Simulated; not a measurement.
**RbBr: a listed cell, distorted in several ways**

A set of self-consistent runs on RbBr under further strains and shifts, swapped elements, to map its energy surface near the listed cell.

Computed with an electronic-structure code (DFT PBE, scalar-relativistic, plane waves, PAW, unless a step's input says otherwise).

### 1 The starting structure

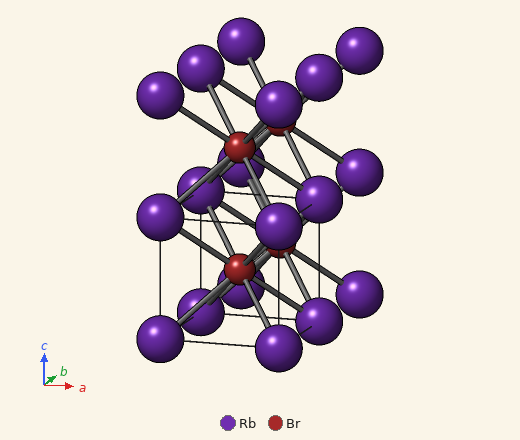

Start, viewed slightly off an axis; rubidium purple, bromine red. 1×2×2 cells are drawn. Atoms on the faces are drawn again on the opposite ones.

Coordinates:

```
CELL_PARAMETERS angstrom
4.12608 0.00000 0.00000
0.00000 4.12608 0.00000
0.00000 0.00000 4.12608
ATOMIC_POSITIONS crystal
Rb 0.00000 0.00000 0.00000
Br 0.50000 0.50000 0.50000
```

The structure comes from the Materials Project (structure only).

### 2 A distortion that keeps the symmetry

What differs from the listed cell: strain xx, yy, zz, yz, xz, xy = +1.6, +1.6, +1.6, +0.0, +0.0, +0.0 %.

Contents of input.yaml:

```yaml
crystal:
  lattice:
    - [4.1922183191, 0.0, 0.0]
    - [0.0, 4.1922183191, 0.0]
    - [0.0, 0.0, 4.1922183191]
  atoms:
    - { symbol: Rb, position: [0.0, 0.0, 0.0] }
    - { symbol: Br, position: [0.5, 0.5, 0.5] }
basis:
  ecutwfc: 420
kpoints:
  mp_grid: { grid: [6, 6, 6] }
hamiltonian:
  xc: pbe
scf:
  occupations: { method: gaussian, width: 0.02 }
output:
  forces: true
  stress: true
  eigenvalues: true
  populations: true
```

Launch:

```bash
dft run input.yaml --threads 1 --pin off --max-ram 1331MiB --backend cpu --events-out ev --progress --plain --runs-dir out
```

Output, cut to the lines that bear on the results:

```text
Warning: RAYON_NUM_THREADS=1 ignored (pool sized by the plan → 1); use --threads N
[...]
Pseudopotentials: kind: paw
Pseudopotential: Rb, paw, valence charge 9, recommended cutoff 420 eV (normal), Rb.paw
Pseudopotential: Br, paw, valence charge 7, recommended cutoff 420 eV (normal), Br.paw
Functional definition: PBE
[...]
Crystal: 2 atoms, lattice volume = 73.677 Å³
Basis set: ecut = 420 eV, 1419 PW (Γ), exchange–correlation on 60×60×60 points (8 copies of the dense FFT grid, shifted against one another)
Bands: 12, of which v1, the nominal top of the filled ones, is band 8 counted from 1 (7 counted from 0)
Symmetry: 48 space group operations
Space group: Pm-3m (ITA 221), of the structure as read, at distance tolerance 4.2e-5 Å
k-points: 20 of 216
[...]
SCF iter   1: F=—  HF=-6053.959813 eV  |F-HF|=—  |Δ(HF+E_count)|=         —  Δρ=3.44e-4  dr2=1.06e-4  ethr=1.77e-3  ⟨swp⟩=8.8  Hψ=1729  notcnv=0
[...]
SCF iter   6: F=-6053.960288 eV  HF=-6053.960288 eV  |F-HF|=5.23e-10  |Δ(HF+E_count)|=   3.26e-8  Δρ=1.27e-6  dr2=9.47e-10  ethr=6.25e-10  ⟨swp⟩=5.2  Hψ=937  notcnv=0
[...]
SCF converged after 6 iterations
Free energy (F): -6053.960288 eV
[...]
E sigma→0 (E₀):  -6053.960288 eV
Fermi energy:    4.325542 eV
[...]
--- Forces (eV/Å), atoms counted from 1 ---
  atom   1  Rb    -0.00000000     0.00000000     0.00000000
  atom   2  Br     0.00000000    -0.00000000     0.00000000
[...]
--- Stress (GPa, compression-positive) ---
        0.045016       0.000000       0.000000
        0.000000       0.045016       0.000000
        0.000000       0.000000       0.045016
  P = ⅓ Tr σ = 0.0450 GPa (0.450 kbar)
--- Band table (eV; the first three rows and the last of 20) ---
  k-point 0: bands = ["-22.8179", "-10.1786", "-6.8054", "-6.8054", "-6.8054", "2.2118", "2.2118", "2.2118", "6.2890", "7.9928", "7.9928", "12.1589"]
[...]
--- Löwdin populations: 2 sites ---
  site symbol       q [e]
     0     Rb      8.2759
     1     Br      7.6642
  spilling = 0.003743 (of n_electrons = 16.000000)
```

Run time: 3.1 s. Hardware: 1 thread of an x86-64 CPU, shared host; peak memory 0.33 GiB.

Per atom:

| atom | Löwdin electrons |
| --- | --- |
| Rb1 | 8.28 |
| Br2 | 7.66 |

### 3 Variant: lower_state_search standard

input.yaml: that of step 2 with these lines changed.

```diff
@@ -16,6 +16,6 @@
   occupations: { method: gaussian, width: 0.02 }
+  lower_state_search: standard
 output:
   forces: true
+  eigenvalues: true
   stress: true
-  eigenvalues: true
-  populations: true
```

Launch:

```bash
dft run input.yaml --threads 1 --pin off --max-ram 1331MiB --backend cpu --events-out ev --progress --plain --runs-dir out
```

Output, cut to the lines that bear on the results:

```text
Warning: RAYON_NUM_THREADS=1 ignored (pool sized by the plan → 1); use --threads N
[...]
Pseudopotentials: kind: paw
Pseudopotential: Rb, paw, valence charge 9, recommended cutoff 420 eV (normal), Rb.paw
Pseudopotential: Br, paw, valence charge 7, recommended cutoff 420 eV (normal), Br.paw
Functional definition: PBE
[...]
Crystal: 2 atoms, lattice volume = 73.677 Å³
Basis set: ecut = 420 eV, 1419 PW (Γ), exchange–correlation on 60×60×60 points (8 copies of the dense FFT grid, shifted against one another)
Bands: 12, of which v1, the nominal top of the filled ones, is band 8 counted from 1 (7 counted from 0)
Symmetry: 48 space group operations
Space group: Pm-3m (ITA 221), of the structure as read, at distance tolerance 4.2e-5 Å
k-points: 20 of 216
[...]
SCF iter   1: F=—  HF=-6053.959813 eV  |F-HF|=—  |Δ(HF+E_count)|=         —  Δρ=3.44e-4  dr2=1.06e-4  ethr=1.77e-3  ⟨swp⟩=8.8  Hψ=1729  notcnv=0
[...]
SCF iter   6: F=-6053.960288 eV  HF=-6053.960288 eV  |F-HF|=5.23e-10  |Δ(HF+E_count)|=   3.26e-8  Δρ=1.27e-6  dr2=9.47e-10  ethr=6.25e-10  ⟨swp⟩=5.2  Hψ=937  notcnv=0
[...]
SCF converged after 6 iterations
Free energy (F): -6053.960288 eV
[...]
E sigma→0 (E₀):  -6053.960288 eV
Fermi energy:    4.325542 eV
[...]
--- Forces (eV/Å), atoms counted from 1 ---
  atom   1  Rb    -0.00000000    -0.00000000    -0.00000000
  atom   2  Br     0.00000000     0.00000000     0.00000000
[...]
--- Stress (GPa, compression-positive) ---
        0.045016       0.000000       0.000000
        0.000000       0.045016       0.000000
        0.000000       0.000000       0.045016
  P = ⅓ Tr σ = 0.0450 GPa (0.450 kbar)
--- Band table (eV; the first three rows and the last of 20) ---
  k-point 0: bands = ["-22.8179", "-10.1786", "-6.8054", "-6.8054", "-6.8054", "2.2118", "2.2118", "2.2118", "6.2890", "7.9928", "7.9928", "12.1589"]
[...]
```

Run time: 2.4 s. Hardware: 1 thread of an x86-64 CPU, shared host; peak memory 0.32 GiB.

| run | ending | energy change | pressure (GPa) | gap (eV) | force (eV/Å) | cycles | time |
| --- | --- | --- | --- | --- | --- | --- | --- |
| step 2 | converged | 0 | 0.0 | 3.93 | 0.00 | 6 | 3.1 s |
| variant | converged | 0.0 meV/atom | 0.0 | 3.93 | 0.00 | 6 | 2.4 s |

The changed input (search for lower states) leaves the energy the same to the digits printed.

### 4 One element swapped, cell strained: Rb → Cs, first probe

Against the listed cell: Cs takes all sites of Rb, and lengths are scaled by 1.042 as a first guess of the size; strain xx, yy, zz, yz, xz, xy = +0.9, +0.9, +0.9, +0.0, +0.0, +0.0 %.

Contents of input.yaml:

```yaml
crystal:
  lattice:
    - [4.341557658, 0.0, 0.0]
    - [0.0, 4.341557658, 0.0]
    - [0.0, 0.0, 4.341557658]
  atoms:
    - { symbol: Cs, position: [0.0, 0.0, 0.0] }
    - { symbol: Br, position: [0.5, 0.5, 0.5] }
basis:
  ecutwfc: 420
kpoints:
  mp_grid: { grid: [4, 4, 4] }
hamiltonian:
  xc: pbe
scf:
  occupations: { method: gaussian, width: 0.1 }
output:
  forces: true
  stress: true
  eigenvalues: true
```

Launch:

```bash
dft run input.yaml --threads 1 --pin off --max-ram 1331MiB --backend cpu --events-out ev --progress --plain --runs-dir out
```

Output, cut to the lines that bear on the results:

```text
Warning: RAYON_NUM_THREADS=1 ignored (pool sized by the plan → 1); use --threads N
[...]
Pseudopotentials: kind: paw
Pseudopotential: Cs, paw, valence charge 9, recommended cutoff 420 eV (normal), Cs.paw
Pseudopotential: Br, paw, valence charge 7, recommended cutoff 420 eV (normal), Br.paw
Functional definition: PBE
[...]
Crystal: 2 atoms, lattice volume = 81.835 Å³
Basis set: ecut = 420 eV, 1575 PW (Γ), exchange–correlation on 60×60×60 points (8 copies of the dense FFT grid, shifted against one another)
Bands: 12, of which v1, the nominal top of the filled ones, is band 8 counted from 1 (7 counted from 0)
Symmetry: 48 space group operations
Space group: Pm-3m (ITA 221), of the structure as read, at distance tolerance 4.3e-5 Å
k-points: 10 of 64
[...]
SCF iter   1: F=—  HF=-8457.477657 eV  |F-HF|=—  |Δ(HF+E_count)|=         —  Δρ=2.94e-4  dr2=5.67e-5  ethr=1.77e-3  ⟨swp⟩=7.9  Hψ=835  notcnv=0
[...]
SCF iter   6: F=-8457.478132 eV  HF=-8457.478132 eV  |F-HF|=3.71e-8  |Δ(HF+E_count)|=   7.66e-8  Δρ=5.61e-6  dr2=4.90e-8  ethr=6.25e-10  ⟨swp⟩=5.8  Hψ=581  notcnv=0
[...]
SCF converged after 6 iterations
Free energy (F): -8457.478132 eV
[...]
E sigma→0 (E₀):  -8457.478132 eV
Fermi energy:    4.975906 eV
[...]
--- Forces (eV/Å), atoms counted from 1 ---
  atom   1  Cs    -0.00000000    -0.00000000    -0.00000000
  atom   2  Br     0.00000000     0.00000000     0.00000000
[...]
--- Stress (GPa, compression-positive) ---
        0.447498      -0.000000       0.000000
       -0.000000       0.447498       0.000000
        0.000000       0.000000       0.447498
  P = ⅓ Tr σ = 0.4475 GPa (4.475 kbar)
--- Band table (eV; the first three rows and the last of 10) ---
  k-point 0: bands = ["-17.0331", "-9.5348", "-3.6456", "-3.6456", "-3.6456", "2.7757", "2.7757", "2.7757", "7.1634", "7.7426", "7.7426", "11.7980"]
[...]
```

Wall time 2.2 s (1 thread of an x86-64 CPU, shared host); peak memory 0.32 GiB.

### 5 One element swapped, cell strained: Rb → Cs

input.yaml: that of step 4 with these lines changed.

```diff
@@ -11,3 +11,3 @@
 kpoints:
-  mp_grid: { grid: [4, 4, 4] }
+  mp_grid: { grid: [6, 6, 6] }
 hamiltonian:
@@ -15,3 +15,3 @@
 scf:
-  occupations: { method: gaussian, width: 0.1 }
+  occupations: { method: gaussian, width: 0.02 }
 output:
@@ -20 +20,2 @@
   eigenvalues: true
+  populations: true
```

Launch:

```bash
dft run input.yaml --threads 1 --pin off --max-ram 1331MiB --backend cpu --events-out ev --progress --plain --runs-dir out
```

Output, cut to the lines that bear on the results:

```text
Warning: RAYON_NUM_THREADS=1 ignored (pool sized by the plan → 1); use --threads N
[...]
Pseudopotentials: kind: paw
Pseudopotential: Cs, paw, valence charge 9, recommended cutoff 420 eV (normal), Cs.paw
Pseudopotential: Br, paw, valence charge 7, recommended cutoff 420 eV (normal), Br.paw
Functional definition: PBE
[...]
Crystal: 2 atoms, lattice volume = 81.835 Å³
Basis set: ecut = 420 eV, 1575 PW (Γ), exchange–correlation on 60×60×60 points (8 copies of the dense FFT grid, shifted against one another)
Bands: 12, of which v1, the nominal top of the filled ones, is band 8 counted from 1 (7 counted from 0)
Symmetry: 48 space group operations
Space group: Pm-3m (ITA 221), of the structure as read, at distance tolerance 4.3e-5 Å
k-points: 20 of 216
[...]
SCF iter   1: F=—  HF=-8457.478516 eV  |F-HF|=—  |Δ(HF+E_count)|=         —  Δρ=3.12e-4  dr2=7.96e-5  ethr=1.77e-3  ⟨swp⟩=8.2  Hψ=1764  notcnv=0
[...]
SCF iter   6: F=-8457.479125 eV  HF=-8457.479125 eV  |F-HF|=5.09e-11  |Δ(HF+E_count)|=   1.76e-8  Δρ=5.23e-7  dr2=3.41e-10  ethr=6.25e-11  ⟨swp⟩=2.6  Hψ=905  notcnv=0
[...]
SCF converged after 6 iterations
Free energy (F): -8457.479125 eV
[...]
E sigma→0 (E₀):  -8457.479125 eV
Fermi energy:    4.973875 eV
[...]
--- Forces (eV/Å), atoms counted from 1 ---
  atom   1  Cs     0.00000000     0.00000000    -0.00000000
  atom   2  Br     0.00000000    -0.00000000     0.00000000
[...]
--- Stress (GPa, compression-positive) ---
        0.440903       0.000000       0.000000
        0.000000       0.440903       0.000000
        0.000000       0.000000       0.440903
  P = ⅓ Tr σ = 0.4409 GPa (4.409 kbar)
--- Band table (eV; the first three rows and the last of 20) ---
  k-point 0: bands = ["-17.0326", "-9.5363", "-3.6452", "-3.6452", "-3.6452", "2.7745", "2.7745", "2.7745", "7.1630", "7.7424", "7.7424", "11.7982"]
[...]
--- Löwdin populations: 2 sites ---
  site symbol       q [e]
     0     Cs      8.2511
     1     Br      7.6732
  spilling = 0.004728 (of n_electrons = 16.000000)
```

Run time: 3.6 s. Hardware: 1 thread of an x86-64 CPU, shared host; peak memory 0.35 GiB.

By site:

| atom | Löwdin electrons |
| --- | --- |
| Cs1 | 8.25 |
| Br2 | 7.67 |

### 6 Variant: starting moments, spin_polarized true

Contents of input.yaml:

```yaml
crystal:
  lattice:
    - [4.341557658, 0.0, 0.0]
    - [0.0, 4.341557658, 0.0]
    - [0.0, 0.0, 4.341557658]
  atoms:
    - { symbol: Cs, position: [0.0, 0.0, 0.0], spin: 2.0 }
    - { symbol: Br, position: [0.5, 0.5, 0.5], spin: -1.0 }
basis:
  ecutwfc: 420
kpoints:
  mp_grid: { grid: [6, 6, 6] }
hamiltonian:
  xc: pbe
scf:
  occupations: { method: gaussian, width: 0.02 }
output:
  forces: true
  eigenvalues: true
  stress: true
magnetization:
  spin_polarized: true
```

Launch:

```bash
dft run input.yaml --threads 1 --pin off --max-ram 1331MiB --backend cpu --events-out ev --progress --plain --runs-dir out
```

Output:

```text
Warning: RAYON_NUM_THREADS=1 ignored (pool sized by the plan → 1); use --threads N
Engine: dft, x86_64-unknown-linux-gnu
Pseudopotentials: kind: paw
Pseudopotential: Cs, paw, valence charge 9, recommended cutoff 420 eV (normal), Cs.paw
Pseudopotential: Br, paw, valence charge 7, recommended cutoff 420 eV (normal), Br.paw
Functional definition: PBE
  parameter kappa = 0.804
  parameter beta = 0.06672455060314922
  exchange = pbe_x(kappa = kappa, mu = beta*pi^2/3)
  correlation = pbe_c(beta = beta)
Crystal: 2 atoms, lattice volume = 81.835 Å³
Basis set: ecut = 420 eV, 1575 PW (Γ), exchange–correlation on 60×60×60 points (8 copies of the dense FFT grid, shifted against one another)
Bands: 14, of which v1, the nominal top of the filled ones, is band 8 counted from 1 (7 counted from 0)
Symmetry: 48 space group operations
Space group: Pm-3m (ITA 221), of the structure as read, at distance tolerance 4.3e-5 Å
Magnetic group: BNS 221.92 (UNI 1594), of the structure as read, at distance tolerance 4.3e-5 Å
k-points: 20 of 216
Non-local potential: Cs, projectors of the file, l = 0: 3, l = 1: 2, l = 2: 2, l = 3: 2
Non-local potential: Br, projectors of the file, l = 0: 2, l = 1: 2, l = 2: 2
PAW form: soft (Blöchl's): semilocal exchange-correlation on the pseudo side does not see the compensation charge
PAW one-centre angular grid: Cs, 194 points (default); XC on 64 Gauss nodes
PAW one-centre angular grid: Br, 110 points (default); XC on 64 Gauss nodes
Initial density: superposition of atomic densities (chi_scale 0.1, normalization cell, long waves kept (reshape's long-wave potential 0.00 eV rms))
Starting moments: Σ|m| = 3 μB on 2 of 2 sites
Initial wavefunctions: pseudopotential atomic-orbital guess
Functional: x = pbe(κ = 0.804, μ = 0.2195149727645171), c = pbe(β = 0.06672455060314922)
SCF iter   1: F=—  HF=-8457.231072 eV  |F-HF|=—  |Δ(HF+E_count)|=         —  Δρ=4.22e-2 (↑2.11e-2 ↓4.22e-2)  dr2=1.25e0  dr2_m=7.08e-1  M=0.000 μB ∫|m|=0.211 μB  β_m=0.30  ethr=3.10e-3  ⟨swp⟩=8.5  Hψ=3998  notcnv=0
preconditioner: auto → Resta (q_TF=auto, 2.079 Å⁻¹)  ε∞=2.7  [insulator: Δε(μ)=2.728 eV  Ē_g=11.921 eV  σ=0.020 eV  W_gap=1.00  n_scr=18 (ndim 8)  ℏωp=15.4 eV  f_vac=0.000  D(μ)=0.00/eV (n_scr^D=0)  ε∞_Penn≈2.7]
spin=Collinear: Resta preconditioning applied to the charge; magnetization (m = ρ↑ − ρ↓) channel mixes plain (no charge-response kernel on spin).
SCF iter   2: F=—  HF=-8457.270896 eV  |F-HF|=—  |Δ(HF+E_count)|=   3.98e-2  Δρ=2.86e-2 (↑1.58e-2 ↓2.86e-2)  dr2=4.27e-1  dr2_m=3.60e-1  M=0.000 μB ∫|m|=0.150 μB  β_m=0.30  ethr=3.10e-3  ⟨swp⟩=2.5  Hψ=1106  notcnv=0  defer=56
SCF iter   3: F=—  HF=-8457.297037 eV  |F-HF|=—  |Δ(HF+E_count)|=   2.61e-2  Δρ=1.64e-2 (↑1.54e-2 ↓1.64e-2)  dr2=2.56e-2  dr2_m=1.85e-1  M=0.000 μB ∫|m|=0.100 μB  β_m=0.30  ethr=2.67e-3  ⟨swp⟩=3.8  Hψ=1094  notcnv=0  defer=56
SCF iter   4: F=—  HF=-8457.385064 eV  |F-HF|=—  |Δ(HF+E_count)|=   8.80e-2  Δρ=1.14e-2 (↑1.14e-2 ↓1.11e-2)  dr2=1.69e-3  dr2_m=9.47e-2  M=0.000 μB ∫|m|=0.074 μB  β_m=0.30  ethr=1.60e-4  ⟨swp⟩=3.0  Hψ=1329  notcnv=0  defer=59
SCF iter   5: F=—  HF=-8457.431481 eV  |F-HF|=—  |Δ(HF+E_count)|=   4.64e-2  Δρ=8.15e-3 (↑8.15e-3 ↓7.94e-3)  dr2=4.14e-4  dr2_m=4.85e-2  M=0.000 μB ∫|m|=0.055 μB  β_m=0.30  ethr=1.06e-5  ⟨swp⟩=2.8  Hψ=1163  notcnv=0  defer=59
SCF iter   6: F=—  HF=-8457.455077 eV  |F-HF|=—  |Δ(HF+E_count)|=   2.36e-2  Δρ=5.77e-3 (↑5.74e-3 ↓5.77e-3)  dr2=1.56e-5  dr2_m=2.48e-2  M=0.000 μB ∫|m|=0.041 μB  β_m=0.30  ethr=2.59e-6  ⟨swp⟩=2.5  Hψ=1020  notcnv=0  defer=59
SCF iter   7: F=—  HF=-8457.466765 eV  |F-HF|=—  |Δ(HF+E_count)|=   1.17e-2  Δρ=4.12e-3 (↑4.12e-3 ↓4.12e-3)  dr2=7.01e-6  dr2_m=1.28e-2  M=0.000 μB ∫|m|=0.031 μB  β_m=0.30  ethr=9.75e-8  ⟨swp⟩=3.2  Hψ=1033  notcnv=0  defer=59
Mixer restart at iter 7: flushing history
spin-set hold released at iteration 7 (site moments contracting): the magnetisation degrees of freedom join the quasi-Newton model from the next iteration; the mixer history was flushed
SCF iter   8: F=—  HF=-8457.472751 eV  |F-HF|=—  |Δ(HF+E_count)|=   5.99e-3  Δρ=2.96e-3 (↑2.96e-3 ↓2.96e-3)  dr2=4.21e-6  dr2_m=6.57e-3  M=0.000 μB ∫|m|=0.023 μB  β_m=0.65  ethr=4.38e-8  ⟨swp⟩=3.3  Hψ=1004  notcnv=0  defer=59
SCF iter   9: F=—  HF=-8457.479117 eV  |F-HF|=—  |Δ(HF+E_count)|=   6.37e-3  Δρ=1.00e-4 (↑9.37e-5 ↓1.00e-4)  dr2=1.07e-7  dr2_m=7.01e-6  M=0.000 μB ∫|m|=0.002 μB  β_m=0.82  ethr=2.63e-8  ⟨swp⟩=4.3  Hψ=1580  notcnv=0  defer=59
SCF iter  10: F=—  HF=-8457.479124 eV  |F-HF|=—  |Δ(HF+E_count)|=   7.01e-6  Δρ=3.04e-5 (↑3.03e-5 ↓3.04e-5)  dr2=1.72e-8  dr2_m=6.89e-7  M=0.000 μB ∫|m|=0.001 μB  β_m=0.91  ethr=6.25e-10  ⟨swp⟩=11.8  Hψ=3785  notcnv=0
SCF iter  11: F=—  HF=-8457.479125 eV  |F-HF|=—  |Δ(HF+E_count)|=   1.47e-6  Δρ=1.52e-6 (↑6.31e-7 ↓1.52e-6)  dr2=2.09e-9  dr2_m=6.10e-10  M=0.000 μB ∫|m|=0.000 μB  β_m=0.91  ethr=1.07e-10  ⟨swp⟩=6.1  Hψ=2634  notcnv=0
SCF iter  12: F=—  HF=-8457.479125 eV  |F-HF|=—  |Δ(HF+E_count)|=   1.83e-9  Δρ=3.01e-7 (↑3.01e-7 ↓1.84e-7)  dr2=2.14e-10  dr2_m=1.91e-11  M=0.000 μB ∫|m|=0.000 μB  β_m=0.88  ethr=1.30e-11  ⟨swp⟩=3.0  Hψ=1240  notcnv=0
SCF iter  13: F=-8457.479125 eV  HF=-8457.479125 eV  |F-HF|=5.46e-12  |Δ(HF+E_count)|=  1.00e-10  Δρ=4.76e-8 (↑4.76e-8 ↓4.63e-8)  dr2=9.80e-12  dr2_m=4.07e-13  M=0.000 μB ∫|m|=0.000 μB  ethr=1.34e-12  ⟨swp⟩=2.0  Hψ=1028  notcnv=0
SCF 1 converged in 13 iterations: F = -8457.479125 eV  dr2 = 9.80e-12
WARN: the starting moments were not kept: the SCF closed with an absolute magnetisation of 3.9e-7 μB, where they sum to 3 μB in size (2 sites). That is at most 0.1 of that sum. Measured as dr2_m measures the in/out step, that magnetisation stands 1.9e-14 eV from none, at or under the dr2_threshold of 1.0e-7 eV: it is no larger than a step whose dr2_m would equal this threshold. The system may hold no moment; this SCF shows only that its start led to no more than that. To try another start: raise the starting moments (crystal.atoms[].spin, magnetization.per_species, magnetization.initial_magnetization, or on a non-collinear deck that types none of these the spinor_matrix: blocks that start its atoms; where the total moment is fixed, keep their sum and leave initial_magnetization as it is; typed ones take the place of any that the run laid by itself, positive ones on a crystal's lanthanoids without a Hubbard term where scf.initial_density.shell_occupations: [] is typed) or, if the notice of its spin-set hold's release reads "site moments contracting" or "site moments show no strong build", lengthen the hold (scf.mixing.spin_hold: { on: { confirm: 4 } }). Each may lead to a state that holds a moment. A second SCF, from the converged charge density, with the starting moments and any scf.initial_density.shell_occupations laid on it anew, would have followed, and was not run: the deck does not ask for one (magnetization.retry_lost_moments is false, the default). To let it run, set magnetization.retry_lost_moments: true and run the deck again, where that key's refused combinations let it; where memory then withholds it, that run's warning says so.
SCF converged after 13 iterations
Magnetization: 0.0000 μB (8.0000 up, 8.0000 down)
Absolute magnetization: 0.0000 μB (∫|ρ↑−ρ↓|, with the PAW one-centre terms)
Spin contamination: 0.0000 ħ² per cell (⟨S²⟩ above its minimum at these occupations)
Per-site moments (μB) at R_I (Å): [(-4.393707065383545e-8, 1.5509584298269348), (2.7149676571643035e-8, 1.5509584298269348)]
Free energy (F): -8457.479125 eV
Harris-Foulkes:  -8457.479125 eV  (|F-HF|=5.46e-12)
Internal energy: -8457.479125 eV  (E = F + TS)
E sigma→0 (E₀):  -8457.479125 eV
Fermi energy:    4.973863 eV
--- Per-component energies (eV) ---
  E_band       = -62.180465
  E_kinetic    = 276.556570
  E_local      = -428.453277  (includes V_loc(G=0)·N_el)
  E_nonlocal   = 100.279607
  E_hartree    = 126.544768
  E_xc         = -439.872791
  E_vxc        = -231.384598  (∫ρ·V_xc dr)
  E_paw        = -7313.287535  (= ΣΔE_a)
  E_vpaw       = -32.268257  (= ΣTr[D̂ρ^β])
  E_aug_tail   = -0.000002  (compensation charges beyond the density's cutoff)
  E_ewald      = -779.246465
  E_smearing   = -0.000000  (= −TS)
  E_closure    = 0.000000  (closes the sum)
  Σ components = -8457.479125   (vs F -8457.479125, Δ=0.00e0)
--- Forces (eV/Å), atoms counted from 1 ---
  atom   1  Cs    -0.00000000    -0.00000000     0.00000000
  atom   2  Br     0.00000000    -0.00000000     0.00000000
  max |Σ_I F_I| component: 5.16e-30 eV/Å
--- Stress (GPa, compression-positive) ---
        0.440901       0.000000       0.000000
       -0.000000       0.440901      -0.000000
        0.000000      -0.000000       0.440901
  P = ⅓ Tr σ = 0.4409 GPa (4.409 kbar)
--- Band table (eV; the first three rows and the last of 40) ---
  k-point 0 ↑: bands = ["-17.0326", "-9.5363", "-3.6451", "-3.6451", "-3.6451", "2.7745", "2.7745", "2.7745", "7.1630", "7.7424", "7.7424", "11.7982", "11.7982", "11.7982"]
  k-point 1 ↑: bands = ["-17.0213", "-9.5381", "-3.7423", "-3.6226", "-3.6226", "2.3929", "2.7317", "2.7317", "7.7892", "7.9113", "8.3088", "11.6361", "11.6361", "11.9297"]
  k-point 2 ↑: bands = ["-16.9986", "-9.5428", "-3.9203", "-3.5766", "-3.5766", "1.7915", "2.6431", "2.6431", "8.3592", "9.0901", "9.5942", "11.5031", "11.5031", "11.6609"]
  k-point 19 ↓: bands = ["-16.9104", "-9.3734", "-4.0129", "-4.0129", "-4.0129", "1.6961", "1.6961", "1.6961", "10.9381", "10.9381", "10.9381", "11.7547", "11.7547", "11.7547"]
```

It took 8.5 s on 1 thread of an x86-64 CPU, shared host; peak memory 0.35 GiB.

| run | ending | energy change | pressure (GPa) | gap (eV) | force (eV/Å) | cycles | time |
| --- | --- | --- | --- | --- | --- | --- | --- |
| step 5 | converged | 0 | 0.4 | 4.38 | 0.00 | 6 | 3.6 s |
| variant | converged | 0.0 meV/atom | 0.4 | 4.38 | 0.00 | 13 | 8.5 s |

With the changed spin polarisation the energy stays within 0.5 meV/atom: no moment survives, so both runs end on the same non-magnetic state.

[end of part 1 of 2]
